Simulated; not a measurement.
## Nudged elastic band of Zr₁₈H (part 1 of 3)

- system: Zr₁₈H (defect cell, 19 atoms in the cell)
- method: DFT PBE, scalar-relativistic, plane waves, PAW, no spin polarisation

The structure derives from a Materials Project entry. It belongs to a series of runs on one base structure; here: climbing-image band for the jump of H by 3.23 A.

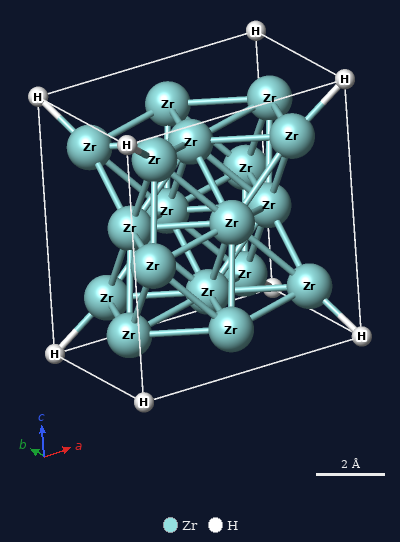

**Figure 1.** The input geometry (ball-and-stick view of the cell of the calculation, seen slightly off an axis).

## Input
```yaml
crystal:
  lattice:
    - [-4.8517212585, 2.8011425747, 5.1654655887]
    - [0.0, -5.6022851492, 5.1654655887]
    - [4.8517212585, 2.8011425746, 5.1654655887]
  atoms:
    - { symbol: Zr, position: [0.5275469538, 0.5268784823, 0.1960075553] }
    - { symbol: Zr, position: [0.8570971631, 0.1954380603, 0.1961701398] }
    - { symbol: Zr, position: [0.1958546026, 0.5268644965, 0.5275289965] }
    - { symbol: Zr, position: [0.196531357, 0.8561372592, 0.1962129123] }
    - { symbol: Zr, position: [0.5273866172, 0.1957241336, 0.5273812215] }
    - { symbol: Zr, position: [0.8623271558, 0.529907363, 0.8623248254] }
    - { symbol: Zr, position: [0.8623326125, 0.861816599, 0.530496669] }
    - { symbol: Zr, position: [0.1963333148, 0.1953148365, 0.8571295521] }
    - { symbol: Zr, position: [0.5308764606, 0.8617788468, 0.8622384911] }
    - { symbol: Zr, position: [0.4725823495, 0.8044320153, 0.4726002042] }
    - { symbol: Zr, position: [0.8040722277, 0.4732192489, 0.4724710035] }
    - { symbol: Zr, position: [0.14299065, 0.8043190377, 0.8038501658] }
    - { symbol: Zr, position: [0.1378970939, 0.1382091656, 0.4695542833] }
    - { symbol: Zr, position: [0.4724530462, 0.4731840698, 0.8040136415] }
    - { symbol: Zr, position: [0.8039883721, 0.8042607037, 0.1429489167] }
    - { symbol: Zr, position: [0.803480717, 0.1444268755, 0.8032038827] }
    - { symbol: Zr, position: [0.1378750057, 0.469734363, 0.1377772883] }
    - { symbol: Zr, position: [0.4698051565, 0.1382211532, 0.1377545341] }
    - { symbol: H, position: [0.0019433305, -0.0008854544, 0.00062548] }
basis:
  ecutwfc: 420
  xc_grid: 2
kpoints:
  mp_grid: { grid: [3, 3, 3], shift: [0.0, 0.0, 0.0] }
hamiltonian:
  xc: pbe
scf:
  occupations: { method: gaussian, width: 0.1 }
output:
  forces: true
neb:
  images: 5
  f_tol: 0.05
  max_iterations: 70
  order_check: false
  final_atoms:
    - { symbol: Zr, position: [0.5298646903, 0.5228039259, 0.1962129123] }
    - { symbol: Zr, position: [0.8608802871, 0.193545149, 0.1960075553] }
    - { symbol: Zr, position: [0.1956659458, 0.5284832657, 0.530496669] }
    - { symbol: Zr, position: [0.1904304965, 0.862104727, 0.1961701398] }
    - { symbol: Zr, position: [0.529187936, 0.1935311631, 0.5275289965] }
    - { symbol: Zr, position: [0.8642097939, 0.5284455134, 0.8622384911] }
    - { symbol: Zr, position: [0.8607199505, 0.8623908003, 0.5273812215] }
    - { symbol: Zr, position: [0.1956604892, 0.1965740297, 0.8623248254] }
    - { symbol: Zr, position: [0.5296666481, 0.8619815032, 0.8571295521] }
    - { symbol: Zr, position: [0.4712304273, 0.8048758322, 0.4695542833] }
    - { symbol: Zr, position: [0.8059156828, 0.471098682, 0.4726002042] }
    - { symbol: Zr, position: [0.1368140504, 0.8110935422, 0.8032038827] }
    - { symbol: Zr, position: [0.137405561, 0.1398859156, 0.4724710035] }
    - { symbol: Zr, position: [0.4763239834, 0.4709857044, 0.8038501658] }
    - { symbol: Zr, position: [0.8031384898, 0.8048878199, 0.1377545341] }
    - { symbol: Zr, position: [0.8057863796, 0.1398507365, 0.8040136415] }
    - { symbol: Zr, position: [0.1373217054, 0.4709273703, 0.1429489167] }
    - { symbol: Zr, position: [0.471208339, 0.1364010296, 0.1377772883] }
    - { symbol: H, position: [0.3352766638, -0.3342187877, 0.00062548] }
```

Run on 4 threads of Intel Xeon (Sapphire Rapids), 16 GiB of memory available, shared host.

Launched with:
```bash
dft run input.yaml --threads 4 --pin off --max-ram 8192MiB --backend cpu --events-out ev --progress --plain --runs-dir out
```

## Output
```
Warning: neb: disabling space-group detection — the band's intermediate images generally break the endpoint symmetry, so no spatial operation reduces the k-mesh or symmetrises the density, except that a semilocal band can use its path's symmetry ahead of convergence; time reversal is kept, so that k and −k are solved as one point where they differ and the mesh holds both, and exact exchange and, on two spinor components, a DFT+U term hold to it where the run has them: on two components no moment then forms, and a state that bears one, which a typed moment (crystal.atoms[].spin; refused beside efield: under a hybrid functional) reaches, can lie lower, under hf by electronvolts; crystal.symmetry.detect: false (a key that needs symmetry detection or time reversal refuses this as the deck is read) with time_reversal: false beside it drops time reversal too
Engine: dft, x86_64-unknown-linux-gnu
Pseudopotentials: kind: paw
Pseudopotential: Zr, paw, valence charge 12, recommended cutoff 420 eV (normal), Zr.paw
Pseudopotential: H, paw, valence charge 1, recommended cutoff 420 eV (normal), H.paw
Functional definition: PBE
  parameter kappa = 0.804
  parameter beta = 0.06672455060314922
  exchange = pbe_x(kappa = kappa, mu = beta*pi^2/3)
  correlation = pbe_c(beta = beta)
parallel-image band execution: 2 concurrent image workers
NEB image 0
Crystal: 19 atoms, lattice volume = 421.203 Å³
Basis set: ecut = 420 eV, 8273 PW (Γ), exchange–correlation on 108×108×108 points (8 copies of the dense FFT grid, shifted against one another)
Bands: 131, of which v1, the nominal top of the filled ones, is band 109 counted from 1 (108 counted from 0)
Symmetry: 1 space group operations
k-points: 14 of 27 (time reversal used)
Non-local potential: Zr, projectors of the file, l = 0: 3, l = 1: 2, l = 2: 2, l = 3: 2
Non-local potential: H, projectors of the file, l = 0: 2, l = 1: 1
PAW form: soft (Blöchl's): semilocal exchange-correlation on the pseudo side does not see the compensation charge
PAW one-centre angular grid: Zr, 590 points (default); XC on 64 Gauss nodes
PAW one-centre angular grid: H, 110 points (default); XC on 64 Gauss nodes
Initial density: superposition of atomic densities (neutral atoms: chi_scale 0, normalization atom), corrected by the library's trained network
Initial wavefunctions: pseudopotential atomic-orbital guess
Functional: x = pbe(κ = 0.804, μ = 0.2195149727645171), c = pbe(β = 0.06672455060314922)
SCF iter   1: F=—  HF=-75325.282655 eV  |F-HF|=—  |Δ(HF+E_count)|=         —  Δρ=3.60e-3  dr2=1.14e-1  ethr=1.77e-3  ⟨swp⟩=7.6  Hψ=6941  notcnv=0
preconditioner: auto → Kerker (q_TF=auto, 2.443 Å⁻¹)  [metal: Δε(μ)=0.003 eV  Ē_g=2.610 eV  σ=0.100 eV  W_gap=0.02  n_scr=94 (ndim 8)  ℏωp=15.5 eV  f_vac=0.000  D(μ)=25.93/eV (n_scr^D=256)]
SCF iter   2: F=—  HF=-75325.279799 eV  |F-HF|=—  |Δ(HF+E_count)|=   2.86e-3  Δρ=2.00e-3  dr2=1.25e-2  ethr=5.25e-5  ⟨swp⟩=1.4  Hψ=2123  notcnv=0
SCF iter   3: F=—  HF=-75325.281355 eV  |F-HF|=—  |Δ(HF+E_count)|=   1.56e-3  Δρ=7.83e-4  dr2=3.07e-3  ethr=5.76e-6  ⟨swp⟩=2.6  Hψ=2970  notcnv=0
SCF iter   4: F=—  HF=-75325.281498 eV  |F-HF|=—  |Δ(HF+E_count)|=   1.44e-4  Δρ=1.12e-4  dr2=6.57e-5  ethr=1.42e-6  ⟨swp⟩=2.0  Hψ=2269  notcnv=0
SCF iter   5: F=—  HF=-75325.280263 eV  |F-HF|=—  |Δ(HF+E_count)|=   1.23e-3  Δρ=5.38e-5  dr2=3.88e-5  ethr=3.03e-8  ⟨swp⟩=2.1  Hψ=2660  notcnv=0
SCF iter   6: F=—  HF=-75325.280260 eV  |F-HF|=—  |Δ(HF+E_count)|=   3.79e-6  Δρ=1.38e-5  dr2=8.46e-7  ethr=1.79e-8  ⟨swp⟩=2.0  Hψ=2229  notcnv=0
SCF iter   7: F=-75325.280260 eV  HF=-75325.280260 eV  |F-HF|=6.10e-8  |Δ(HF+E_count)|=   1.33e-7  Δρ=2.76e-6  dr2=8.17e-8  ethr=4.61e-11  ⟨swp⟩=4.4  Hψ=5651  notcnv=0
SCF 1 converged in 7 iterations: F = -75325.280260 eV  dr2 = 8.17e-8
  greatest PAW one-centre occupation: 0.996 electrons in one spin orbital (limit 2), on the Zr atom at site 16 (counted from 0), in its partial waves of l = 0
NSCF: frozen V_eff on 14 k-points
NEB image 6
SCF iter   1: F=—  HF=-75325.281858 eV  |F-HF|=—  |Δ(HF+E_count)|=         —  Δρ=3.62e-3  dr2=1.15e-1  ethr=1.77e-3  ⟨swp⟩=7.9  Hψ=6970  notcnv=0
preconditioner: auto → Kerker (q_TF=auto, 2.443 Å⁻¹)  [metal: Δε(μ)=0.009 eV  Ē_g=2.609 eV  σ=0.100 eV  W_gap=0.05  n_scr=94 (ndim 8)  ℏωp=15.5 eV  f_vac=0.000  D(μ)=25.95/eV (n_scr^D=256)]
SCF iter   2: F=—  HF=-75325.279763 eV  |F-HF|=—  |Δ(HF+E_count)|=   2.09e-3  Δρ=1.99e-3  dr2=1.23e-2  ethr=5.30e-5  ⟨swp⟩=1.5  Hψ=2126  notcnv=0
SCF iter   3: F=—  HF=-75325.281350 eV  |F-HF|=—  |Δ(HF+E_count)|=   1.59e-3  Δρ=7.82e-4  dr2=3.06e-3  ethr=5.68e-6  ⟨swp⟩=2.7  Hψ=2986  notcnv=0
SCF iter   4: F=—  HF=-75325.281492 eV  |F-HF|=—  |Δ(HF+E_count)|=   1.42e-4  Δρ=1.12e-4  dr2=6.60e-5  ethr=1.41e-6  ⟨swp⟩=2.0  Hψ=2269  notcnv=0
SCF iter   5: F=—  HF=-75325.280263 eV  |F-HF|=—  |Δ(HF+E_count)|=   1.23e-3  Δρ=5.33e-5  dr2=3.83e-5  ethr=3.04e-8  ⟨swp⟩=2.1  Hψ=2595  notcnv=0
SCF iter   6: F=—  HF=-75325.280260 eV  |F-HF|=—  |Δ(HF+E_count)|=   3.72e-6  Δρ=1.38e-5  dr2=8.25e-7  ethr=1.76e-8  ⟨swp⟩=2.0  Hψ=2225  notcnv=0
SCF iter   7: F=-75325.280260 eV  HF=-75325.280260 eV  |F-HF|=6.21e-8  |Δ(HF+E_count)|=   1.62e-7  Δρ=2.64e-6  dr2=8.07e-8  ethr=4.61e-11  ⟨swp⟩=4.4  Hψ=5652  notcnv=0
SCF 2 converged in 7 iterations: F = -75325.280260 eV  dr2 = 8.07e-8
[... from here on the iterations of each SCF are left out, up to the last one ...]
NSCF: frozen V_eff on 14 k-points
NEB end point (image 0): max|allowed force component| = 1.731e-2 eV/Å (the criterion of neb.relax_end_points is 1.000e-2)
NEB end point (image 6): max|allowed force component| = 1.731e-2 eV/Å (the criterion of neb.relax_end_points is 1.000e-2)
NEB image 1
preconditioner: auto → Kerker (q_TF=auto, 2.443 Å⁻¹)  [metal: Δε(μ)=0.025 eV  Ē_g=2.606 eV  σ=0.100 eV  W_gap=0.14  n_scr=94 (ndim 8)  ℏωp=15.5 eV  f_vac=0.000  D(μ)=21.63/eV (n_scr^D=202)]
SCF 3 converged in 8 iterations: F = -75325.004442 eV  dr2 = 7.38e-9
NEB image 2
preconditioner: auto → Kerker (q_TF=auto, 2.443 Å⁻¹)  [metal: Δε(μ)=0.013 eV  Ē_g=2.603 eV  σ=0.100 eV  W_gap=0.07  n_scr=94 (ndim 8)  ℏωp=15.5 eV  f_vac=0.000  D(μ)=14.92/eV (n_scr^D=100)]
SCF 4 converged in 8 iterations: F = -75324.190566 eV  dr2 = 1.31e-8
NEB image 3
preconditioner: auto → Kerker (q_TF=auto, 2.443 Å⁻¹)  [metal: Δε(μ)=0.029 eV  Ē_g=2.604 eV  σ=0.100 eV  W_gap=0.16  n_scr=94 (ndim 8)  ℏωp=15.5 eV  f_vac=0.000  D(μ)=12.35/eV (n_scr^D=92)]
SCF 5 converged in 8 iterations: F = -75323.635120 eV  dr2 = 3.32e-8
NEB image 4
preconditioner: auto → Kerker (q_TF=auto, 2.443 Å⁻¹)  [metal: Δε(μ)=0.008 eV  Ē_g=2.603 eV  σ=0.100 eV  W_gap=0.05  n_scr=94 (ndim 8)  ℏωp=15.5 eV  f_vac=0.000  D(μ)=15.15/eV (n_scr^D=100)]
SCF 6 converged in 8 iterations: F = -75324.236252 eV  dr2 = 1.29e-8
NEB image 5
preconditioner: auto → Kerker (q_TF=auto, 2.443 Å⁻¹)  [metal: Δε(μ)=0.009 eV  Ē_g=2.606 eV  σ=0.100 eV  W_gap=0.05  n_scr=94 (ndim 8)  ℏωp=15.5 eV  f_vac=0.000  D(μ)=22.11/eV (n_scr^D=202)]
SCF 7 converged in 8 iterations: F = -75325.029558 eV  dr2 = 6.06e-9
NEB iter   1: max|band force component| = 3.174e0 eV/Å  barrier→ = 1.6451 eV  barrier← = 1.6451 eV  Δτ_max = 0.2000 Å  (54 SCF iters)
NEB image 1
Initial density: handed on by an earlier stage of this run
Initial wavefunctions: those handed on with the density
preconditioner: auto → Kerker (q_TF=auto, 2.443 Å⁻¹)  [metal: Δε(μ)=0.008 eV  Ē_g=2.595 eV  σ=0.100 eV  W_gap=0.04  n_scr=94 (ndim 8)  ℏωp=15.5 eV  f_vac=0.000  D(μ)=21.00/eV (n_scr^D=196)]
SCF 8 converged in 8 iterations: F = -75325.066187 eV  dr2 = 5.26e-8
NEB image 2
preconditioner: auto → Kerker (q_TF=auto, 2.443 Å⁻¹)  [metal: Δε(μ)=0.020 eV  Ē_g=2.586 eV  σ=0.100 eV  W_gap=0.11  n_scr=94 (ndim 8)  ℏωp=15.5 eV  f_vac=0.000  D(μ)=17.85/eV (n_scr^D=154)]
SCF 9 converged in 9 iterations: F = -75324.743182 eV  dr2 = 1.16e-8
NEB image 3
preconditioner: auto → Kerker (q_TF=auto, 2.443 Å⁻¹)  [metal: Δε(μ)=0.022 eV  Ē_g=2.579 eV  σ=0.100 eV  W_gap=0.12  n_scr=94 (ndim 8)  ℏωp=15.5 eV  f_vac=0.000  D(μ)=18.39/eV (n_scr^D=154)]
SCF 10 converged in 9 iterations: F = -75324.409462 eV  dr2 = 1.77e-8
NEB image 4
preconditioner: auto → Kerker (q_TF=auto, 2.443 Å⁻¹)  [metal: Δε(μ)=0.020 eV  Ē_g=2.587 eV  σ=0.100 eV  W_gap=0.11  n_scr=94 (ndim 8)  ℏωp=15.5 eV  f_vac=0.000  D(μ)=17.92/eV (n_scr^D=154)]
SCF 11 converged in 9 iterations: F = -75324.761133 eV  dr2 = 1.16e-8
NEB image 5
preconditioner: auto → Kerker (q_TF=auto, 2.443 Å⁻¹)  [metal: Δε(μ)=0.006 eV  Ē_g=2.596 eV  σ=0.100 eV  W_gap=0.03  n_scr=94 (ndim 8)  ℏωp=15.5 eV  f_vac=0.000  D(μ)=21.28/eV (n_scr^D=202)]
SCF 12 converged in 8 iterations: F = -75325.075876 eV  dr2 = 4.90e-8
NEB iter   2: max|band force component| = 5.642e-1 eV/Å  barrier→ = 0.8708 eV  barrier← = 0.8708 eV  Δτ_max = 0.0647 Å  (43 SCF iters)
[... from here on the SCF iterations and repeated set-up lines of each step are left out, up to the last step ...]
NEB image 1
SCF 13 converged in 8 iterations: F = -75325.155306 eV  dr2 = 3.68e-8
NEB image 2
SCF 14 converged in 8 iterations: F = -75324.823491 eV  dr2 = 1.79e-8
NEB image 3
SCF 15 converged in 8 iterations: F = -75324.539553 eV  dr2 = 1.54e-8
NEB image 4
SCF 16 converged in 8 iterations: F = -75324.841000 eV  dr2 = 1.89e-8
NEB image 5
SCF 17 converged in 8 iterations: F = -75325.163076 eV  dr2 = 3.53e-8
NEB iter   3: max|band force component| = 2.080e-1 eV/Å  barrier→ = 0.7407 eV  barrier← = 0.7407 eV  CI = image 3  Δτ_max = 0.0871 Å  (40 SCF iters)
NEB image 1
SCF 18 converged in 8 iterations: F = -75325.171636 eV  dr2 = 6.96e-9
NEB image 2
SCF 19 converged in 8 iterations: F = -75324.873059 eV  dr2 = 1.88e-8
NEB image 3
SCF 20 converged in 8 iterations: F = -75324.621611 eV  dr2 = 1.49e-8
NEB image 4
SCF 21 converged in 8 iterations: F = -75324.878884 eV  dr2 = 1.83e-8
NEB image 5
SCF 22 converged in 8 iterations: F = -75325.176313 eV  dr2 = 5.83e-9
NEB iter   4: max|band force component| = 1.472e-1 eV/Å  barrier→ = 0.6586 eV  barrier← = 0.6586 eV  CI = image 3  Δτ_max = 0.2000 Å  (40 SCF iters)
NEB image 1
SCF 23 converged in 7 iterations: F = -75325.161283 eV  dr2 = 9.88e-9
NEB image 2
SCF 24 converged in 8 iterations: F = -75324.857664 eV  dr2 = 1.11e-8
NEB image 3
SCF 25 converged in 8 iterations: F = -75324.731669 eV  dr2 = 4.34e-8
NEB image 4
SCF 26 converged in 8 iterations: F = -75324.862584 eV  dr2 = 1.08e-8
NEB image 5
SCF 27 converged in 7 iterations: F = -75325.166318 eV  dr2 = 1.05e-8
NEB iter   5: max|band force component| = 4.109e-1 eV/Å  barrier→ = 0.5486 eV  barrier← = 0.5486 eV  CI = image 3  Δτ_max = 0.0999 Å  (38 SCF iters)
NEB image 1
SCF 28 converged in 6 iterations: F = -75325.158127 eV  dr2 = 7.71e-9
NEB image 2
SCF 29 converged in 6 iterations: F = -75324.856538 eV  dr2 = 9.09e-8
NEB image 3
SCF 30 converged in 7 iterations: F = -75324.797269 eV  dr2 = 6.54e-8
NEB image 4
SCF 31 converged in 6 iterations: F = -75324.859846 eV  dr2 = 9.13e-8
NEB image 5
SCF 32 converged in 6 iterations: F = -75325.162736 eV  dr2 = 6.59e-9
NEB iter   6: max|band force component| = 4.658e-1 eV/Å  barrier→ = 0.4830 eV  barrier← = 0.4830 eV  CI = image 3  Δτ_max = 0.1981 Å  (31 SCF iters)
NEB image 1
SCF 33 converged in 6 iterations: F = -75325.152856 eV  dr2 = 2.43e-8
NEB image 2
SCF 34 converged in 8 iterations: F = -75324.867649 eV  dr2 = 1.01e-8
```

The PBE path search behind this (19 atoms in its input) took 20 min of wall time on 4 threads of Intel Xeon Platinum 8488C (Sapphire Rapids). The machine was shared with other jobs. The program was a development build.
